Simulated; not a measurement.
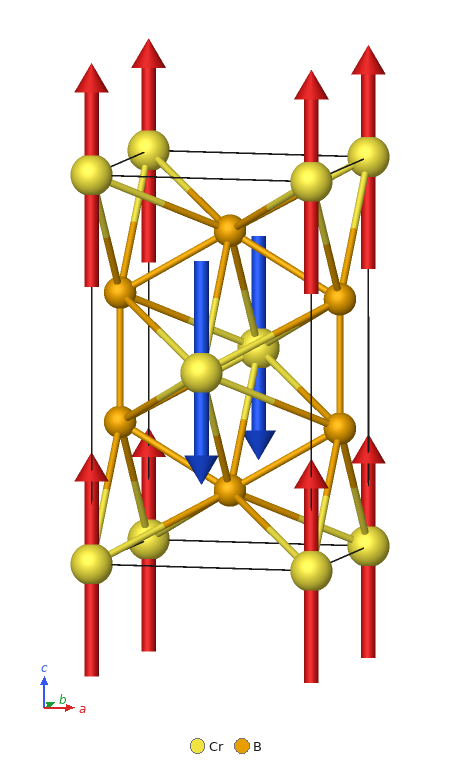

A ball-and-stick rendering, viewed slightly off an axis. The lines enclose the cell (the run's own, in a reduced setting); boundary atoms appear with their images. Arrows are the site magnetic moments above 0.25 μB (those induced on non-metal atoms are left out); longer means larger, and red and blue are up and down (without spin-orbit coupling the axis itself is arbitrary).

This is the state reached for CrB₂. Computed with DFT r2SCAN, scalar-relativistic, plane waves, PAW. Settings: an energy cutoff of 500 eV, k-points about 0.18 Å⁻¹ apart, Gaussian smearing of 0.05 eV, collinear spins.

**Name the magnetic order and give the moments.**

Antiferromagnetic (within this cell). Site moments: 1 Cr +1.9 μB and 1 Cr −1.9 μB. The net spin moment of the whole cell is 0.0 μB.

The initial geometry was a structure as deposited in the Crystallography Open Database. The cell was then strained or its atoms displaced on purpose. It was run through an electronic-structure code as a DFT input.

Cost: the r2SCAN single point behind this (6 atoms in its input) took 69 s of wall time on 4 threads of Arm Neoverse V1, with a peak memory of 1.2 GiB. The host was shared, so the time is rough. The program was a development build.
